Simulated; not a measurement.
CuO: single-point calculation (part 2 of 2)

The same run, continued: CuO (C2/c, 8 atoms in the cell); DFT PBEsol+U, scalar-relativistic, plane waves, PAW, Ueff = 7 eV on Cu atom 1 d; Ueff = 7 eV on Cu atom 2 d; Ueff = 7 eV on Cu atom 5 d; Ueff = 7 eV on Cu atom 6 d, spin-polarised; cutoff 420 eV, 7×4×4 k-mesh, Gaussian smearing of 0.05 eV, collinear spins. The structure derives from an entry of the Crystallography Open Database. It belongs to a series of runs on one base structure; here: from atoms, default search.

Geometry of the input (Å; fractional positions):
```
2.3418  -1.7113  0.0000
4.6837  3.4226  0.0000
-0.8500  0.0000  5.0579
Cu -0.0000  0.2500  0.0000
Cu 0.5000  -0.0000  0.5000
O  0.5816  0.2092  0.2500
O  0.4184  0.2908  0.7500
Cu 0.0000  0.7500  0.0000
Cu 0.5000  0.5000  0.5000
O  0.5816  0.7092  0.2500
O  0.4184  0.7908  0.7500
```

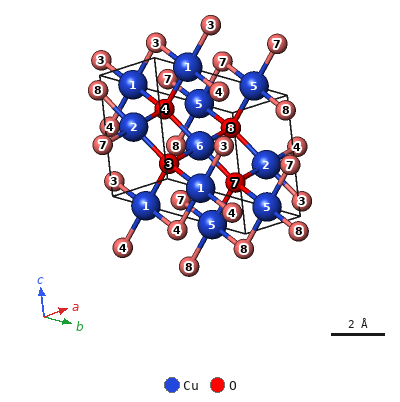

**Figure 1.** The structure (ball-and-stick view of the cell of the calculation, seen at an oblique angle; neighbours outside the cell are drawn fainter; atoms are numbered from 1 in the order of the input).

## Output, continued
```
--- Stress (GPa, compression-positive) ---
        0.162322       0.110237       0.060110
        0.110242       1.352110      -0.097081
        0.060156      -0.097061       0.442062
  P = ⅓ Tr σ = 0.6522 GPa (6.522 kbar)
--- Band table (eV; the first three rows and the last of 116) ---
  k-point 0 ↑: bands = ["-100.7862", "-100.7693", "-99.9918", "-99.9714", "-58.6655", "-58.6415", "-58.6232", "-58.6020", "-57.6503", "-57.6403", "-57.6236", "-57.6161", "-57.5937", "-57.5865", "-57.2840", "-57.2737", "-7.6992", "-6.8795", "-6.2977", "-6.0167", "2.7984", "3.7014", "3.8732", "4.0801", "4.2683", "4.6998", "5.0665", "5.1693", "5.4529", "5.5659", "5.8033", "5.9321", "5.9998", "6.1747", "6.2254", "6.3516", "6.4221", "6.4951", "7.1214", "7.6797", "7.8886", "8.0632", "8.2510", "8.7644", "9.1588", "9.1971", "9.6381", "9.7941", "10.9833", "11.1975", "12.8810", "13.4098", "13.4385", "16.8036", "17.9822", "18.2884", "19.0109", "20.1964", "23.1318", "23.2473", "24.6665", "25.2875", "27.4834"]
  k-point 1 ↑: bands = ["-100.7863", "-100.7693", "-99.9918", "-99.9714", "-58.6654", "-58.6415", "-58.6232", "-58.6020", "-57.6503", "-57.6401", "-57.6236", "-57.6162", "-57.5936", "-57.5864", "-57.2839", "-57.2737", "-7.5210", "-6.8203", "-6.5080", "-6.1287", "3.2648", "3.5255", "3.7568", "3.9417", "4.6635", "5.0104", "5.0984", "5.1744", "5.4442", "5.5199", "5.8525", "5.9372", "5.9948", "6.1621", "6.2374", "6.3448", "6.4642", "6.5118", "6.8771", "7.6810", "7.7912", "7.8705", "8.1686", "8.5567", "8.8241", "9.3470", "9.4932", "9.6361", "10.8351", "11.2317", "12.8733", "13.3477", "14.3211", "16.8179", "17.1825", "18.8163", "19.0588", "21.3793", "21.7715", "24.0606", "25.3073", "25.5504", "26.6357"]
  k-point 2 ↑: bands = ["-100.7863", "-100.7693", "-99.9919", "-99.9714", "-58.6654", "-58.6414", "-58.6231", "-58.6020", "-57.6503", "-57.6400", "-57.6236", "-57.6162", "-57.5936", "-57.5863", "-57.2839", "-57.2736", "-7.0949", "-7.0183", "-6.7087", "-6.2373", "3.3593", "3.7367", "3.8465", "4.3043", "4.3204", "4.9712", "5.2069", "5.3914", "5.4524", "5.8184", "5.9632", "5.9746", "5.9971", "6.0797", "6.2025", "6.2860", "6.3750", "6.4578", "6.6003", "7.6820", "7.7431", "7.9286", "7.9871", "8.0891", "8.3999", "9.1538", "9.7786", "9.8279", "10.6197", "11.1932", "12.7983", "13.3046", "15.8211", "15.8333", "17.1199", "18.5316", "20.0587", "20.5926", "23.6428", "23.6523", "24.8570", "26.2119", "26.2251"]
  k-point 57 ↓: bands = ["-100.7859", "-100.7679", "-99.9909", "-99.9704", "-58.6648", "-58.6480", "-58.6244", "-58.6067", "-57.6501", "-57.6413", "-57.6330", "-57.6186", "-57.6025", "-57.5857", "-57.2927", "-57.2730", "-6.8400", "-6.4163", "-6.3363", "-5.9186", "3.6078", "3.8375", "4.0737", "4.2254", "4.4018", "4.8845", "4.9870", "5.0944", "5.1829", "5.4000", "5.6348", "5.8817", "6.0103", "6.0954", "6.2005", "6.2650", "6.3162", "6.5251", "7.1676", "7.2710", "7.5968", "7.8116", "8.1398", "8.2281", "8.4234", "8.9401", "9.1403", "9.6335", "9.7205", "10.9503", "12.4640", "13.1926", "16.4266", "17.0845", "18.5702", "18.8067", "19.9646", "20.0907", "21.5493", "21.8209", "23.5593", "23.9589", "25.0344"]
Occupation matrices written to [file]
--- Löwdin populations: 8 sites ---
  site symbol       q [e]    m [muB]
     0     Cu     17.9499     0.5426
     1     Cu     17.9473     0.5460
     2      O      6.9397     0.1844
     3      O      6.9268     0.2086
     4     Cu     17.9499    -0.5426
     5     Cu     17.9473    -0.5460
     6      O      6.9397    -0.1844
     7      O      6.9268    -0.2086
  spilling = 0.004726 (of n_electrons = 100.000000)
--- Occupation matrices: 4 shells (run DFT+U table (all-electron-ortho-atomic); ε = 3.02e-3) ---
  Cu0 d_3D: site group Ci (-1)
  Cu0 d_3D up     Tr n = 4.9672  λ = 0.985 0.989 0.997 0.998 0.998  [xy 0.73 Ag(1.00) | xz 0.56 Ag(1.00) | 3× z2 0.30 Ag(1.00)]
  Cu0 d_3D dn     Tr n = 4.4086  λ = 0.434 0.982 0.997 0.998 0.998  [xz 0.61 Ag(1.00) | xy 0.72 Ag(1.00) | 3× z2 0.30 Ag(1.00)]
  Cu1 d_3D: site group Ci (-1)
  Cu1 d_3D up     Tr n = 4.9653  λ = 0.985 0.988 0.997 0.998 0.998  [2× xy 0.36 Ag(1.00) | 3× z2 0.30 Ag(1.00)]
  Cu1 d_3D dn     Tr n = 4.4082  λ = 0.432 0.983 0.997 0.998 0.998  [xz 0.61 Ag(1.00) | xy 0.73 Ag(1.00) | 3× z2 0.30 Ag(1.00)]
  Cu4 d_3D: site group Ci (-1)
  Cu4 d_3D up     Tr n = 4.4086  λ = 0.434 0.982 0.997 0.998 0.998  [xz 0.61 Ag(1.00) | xy 0.72 Ag(1.00) | 3× z2 0.30 Ag(1.00)]
  Cu4 d_3D dn     Tr n = 4.9672  λ = 0.985 0.989 0.997 0.998 0.998  [xy 0.73 Ag(1.00) | xz 0.56 Ag(1.00) | 3× z2 0.30 Ag(1.00)]
  Cu5 d_3D: site group Ci (-1)
  Cu5 d_3D up     Tr n = 4.4082  λ = 0.432 0.983 0.997 0.998 0.998  [xz 0.61 Ag(1.00) | xy 0.73 Ag(1.00) | 3× z2 0.30 Ag(1.00)]
  Cu5 d_3D dn     Tr n = 4.9653  λ = 0.985 0.988 0.997 0.998 0.998  [2× xy 0.36 Ag(1.00) | 3× z2 0.30 Ag(1.00)]
  Tr n, λ and their labels are of the run-group-symmetrised matrices; stabiliser: 2 of 8 elements of G0×{1,Θ} (closed), max defect 1.9e-15 at τ = 6.4e-4
```

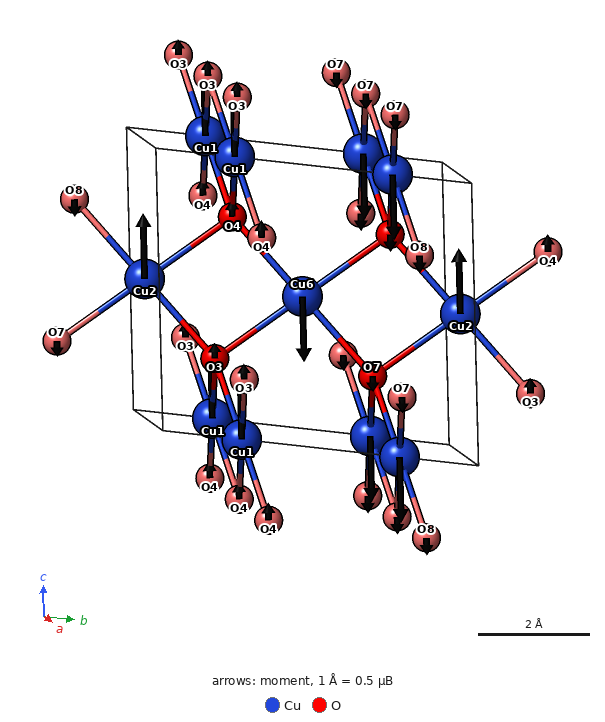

**Figure 2.** Magnetic moments of the sites as black arrows (ball-and-stick view of the cell of the calculation, seen slightly off an axis; neighbours outside the cell are drawn fainter; atoms are numbered from 1 in the order of the input); small moments hardly show. The run is collinear, so the axis drawn is arbitrary. Site moments: Cu5 (−0.60 μB); Cu1, Cu2 (0.60 μB); Cu6 (−0.60 μB); O4 (0.16 μB); O8 (−0.16 μB); O3 (0.15 μB); O7 (−0.15 μB). They are counted near the atoms and needn't add up to the moment of the cell.

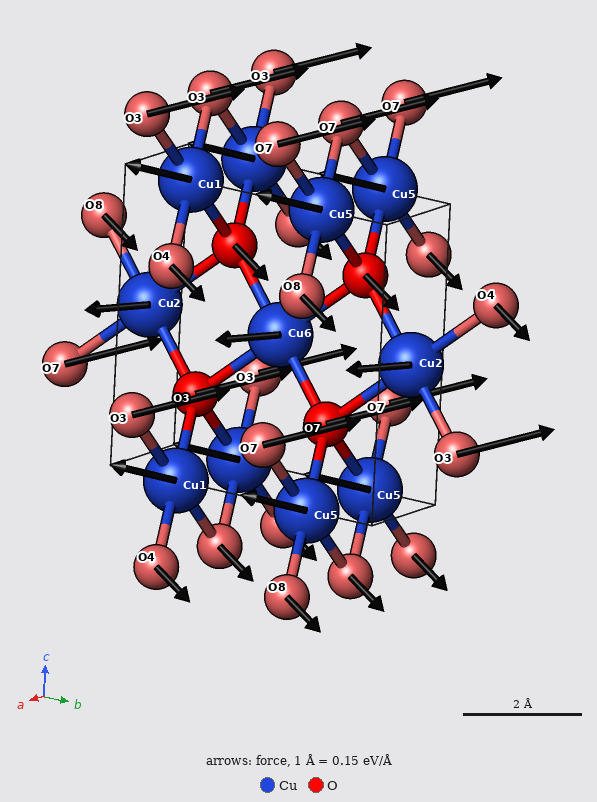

**Figure 3.** Forces on the atoms as black arrows (ball-and-stick view of the cell of the calculation, seen slightly off an axis; neighbours outside the cell are drawn fainter; atoms are numbered from 1 in the order of the input). The largest act on O3, O7 (0.26 eV/Å); Cu1, Cu5 (0.19 eV/Å); Cu2, Cu6 (0.18 eV/Å); O4, O8 (0.13 eV/Å). The geometry is not a stationary point of this energy.

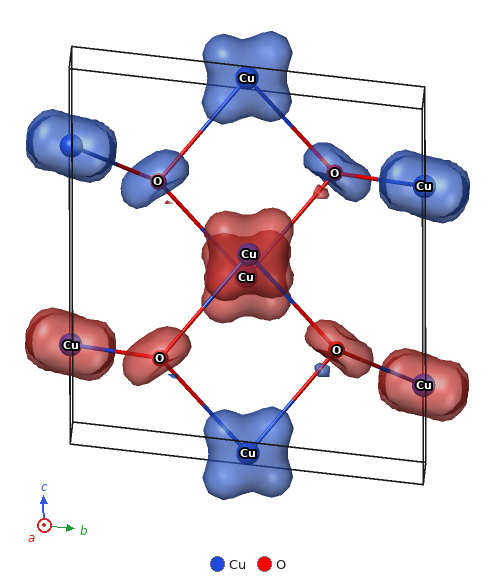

**Figure 4.** Isosurfaces of the spin density at +0.15 (blue) and −0.15 e/Å³ (red), seen at an oblique angle. Sticks mark near contacts. The outline is the cell set on symmetry axes of the magnetic structure. The cell of the calculation (8 atoms) carries 0.0 μB net. The plotted fields are those of the smooth pseudo-waves, so they aren't physical inside the PAW spheres.

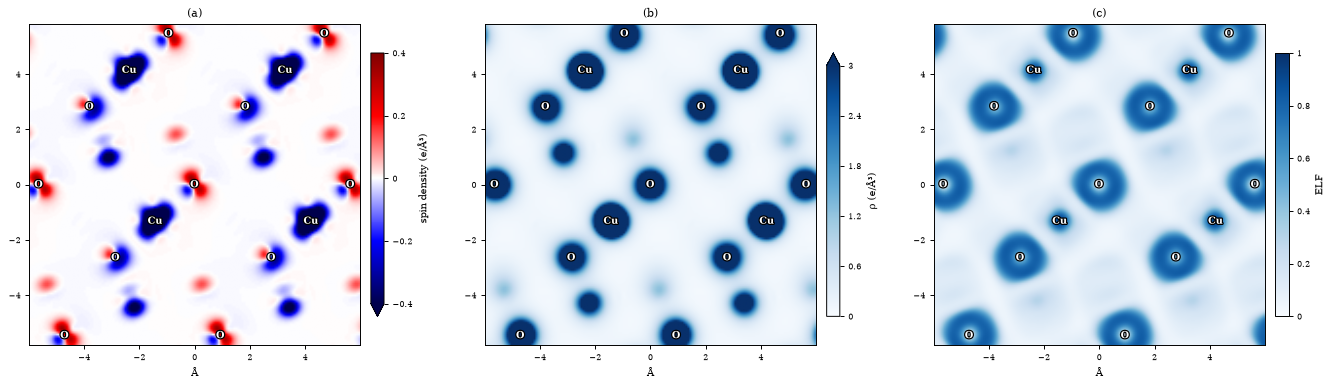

**Figure 5.** (a) spin density (up minus down); (b) valence charge density (pseudo); (c) ELF on the (11̄0) plane of the conventional cell of the magnetic structure. The plane passes through O and Cu nuclei. Cu–O (1.95 Å): ρ is about 0.65 e/Å³ halfway; the ELF is about 0.20 at the midpoint. Away from the nuclei the density in this plane falls to 0.06 e/Å³ at its lowest. The strong features right at Cu lie inside the PAW spheres (semicore, d or f shells) and say nothing about bonding. The cell of the calculation (8 atoms) carries 0.0 μB net.

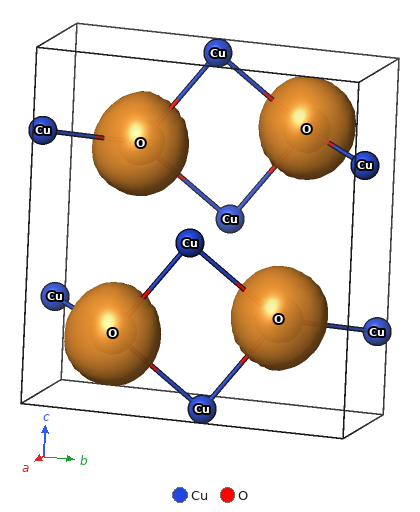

**Figure 6.** Isosurface of the electron localisation function at 0.7 (orange), seen slightly off an axis. Only the valence region is drawn (cores and ρ < 0.01 e/Å³ removed). Sticks mark near contacts. The outline is the cell set on symmetry axes of the magnetic structure. Along the contacts the grid gives the following. Cu–O (1.95 Å): the ELF is about 0.20 at the midpoint.

## Key numbers

```csv
quantity,value
outcome,converged
space group (tolerance 0.01 Å),C2/c (15)
electrons treated,100
free energy,−28587.6649 eV
Fermi energy,11.582 eV
gap on the k-point mesh,0.70 eV
net moment of the cell,0.00 μB
integrated absolute moment,3.33 μB
pressure,0.65 GPa
largest force (length of the vector),0.260 eV/Å
wall time,15 s (CPU time 55 s)
peak memory,0.79 GiB
```

Hardware used: 4 threads of Intel Xeon Platinum 8559C (Emerald Rapids). The host was shared with other jobs. The program was a development build.
